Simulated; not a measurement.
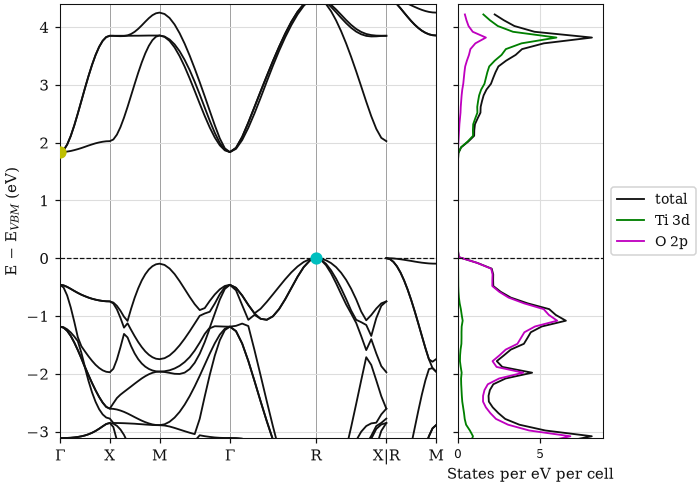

Band structure and density of states of CaTiO₃, space group Pm-3m, 5 atoms in the cell. Level of theory: DFT PBEsol, scalar-relativistic, plane waves, PAW, no spin polarisation, 8×8×8 k mesh. Energies are counted from the top of the valence band. The partial curves are projected on Löwdin-orthogonalised atomic shells.

A semiconductor. The gap along this path is 1.84 eV and indirect, from the valence-band top at R to the conduction-band bottom at Γ; the smallest direct gap is 2.30 eV, at Γ. Three bands meet at the valence-band top at R: it is triply degenerate (spin aside). The direct gaps are 2.30 eV at Γ, 3.95 eV at M and 2.77 eV at X. By projected weight, the top eV of the valence band is O 2p almost alone; the bottom eV of the conduction band is Ti 3d (90 %). The gap is of charge-transfer type, from anion p to metal d states.

The cell is at −6 GPa in this functional.

Run time: the PBEsol single point behind this (5 atoms in its input) took 38 s of wall time on one thread (processor not recorded). The program was a development build.
